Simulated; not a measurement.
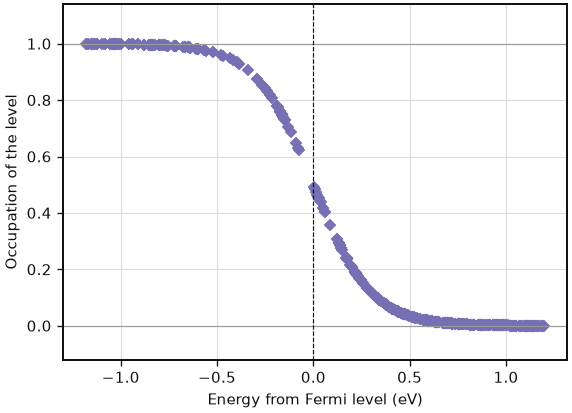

Occupations of the one-electron levels of the k mesh against their energy, from a run on TiCo, space group Pm-3m (No. 221), 4 atoms in the cell, with the program.

### Name the smearing function and its width.

Fermi-Dirac smearing with a width of 0.15 eV. The occupations stay between 0 and 1 and have long exponential tails; the slope at the Fermi level is 1/(4 × width).

Timing: the run behind this (4 atoms in its input) took 57 s of wall time on one thread of Arm Neoverse N1. The host was shared, so the time is rough. The program was a development build.
